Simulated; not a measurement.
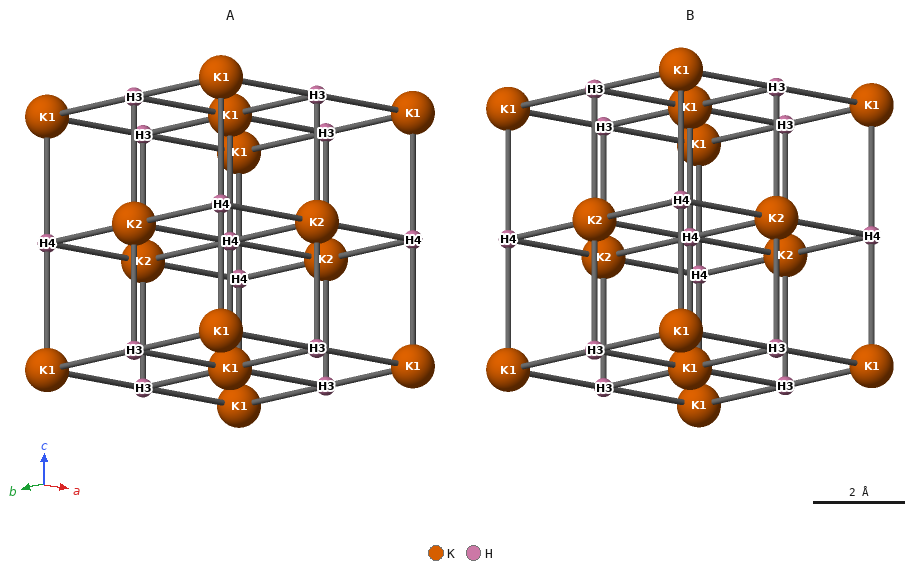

Two geometries of a crystal of KH (set up in Fm-3m): one is the relaxed structure, the other was perturbed away from it. A ball-and-stick model of the conventional cell (2 times the calculation's cell), seen from a free direction. Lengths and directions refer to the drawn axes.

All numbers below come from DFT PBE, scalar-relativistic, plane waves, PAW. Set-up: plane-wave cutoff 420 eV; k-point mesh 6 × 6 × 4; occupations gaussian; smearing width 0.02 eV; no spin polarisation.

> Which is the distorted one, and what does the distortion cost?

Structure B is the perturbed one. Uniaxial strain along c, +3.0 %, is applied. The a and b axes and the atoms are relaxed. The drawn cell changes as follows: a = b 5.697 → 5.662 Å (−0.6 %), c 5.697 → 5.868 Å (+3.0 %); the volume changes by +1.7 %. No atom moves by more than 0.005 Å relative to the cell. Near-neighbour distances before and after: H–K 2.848 → 2.831 to 2.934 Å. The space group (tolerance 0.01 Å) goes from Fm-3m (No. 225) to I4/mmm (No. 139). Energy change: +1.5 meV per atom. Pressure: 0.0 GPa before, −0.2 GPa after. The principal stresses (compression positive) are −0.6 GPa along c and none across it. The gap on the k-mesh stays at 3.43 eV.

Wall time of the runs with 4 atoms in the input, where recorded: PBE single point, 2.4 s; PBE cell relaxation, 7.9 s. They ran on one thread (processor not recorded). Each time covers all that its run computed. The program was a development build.
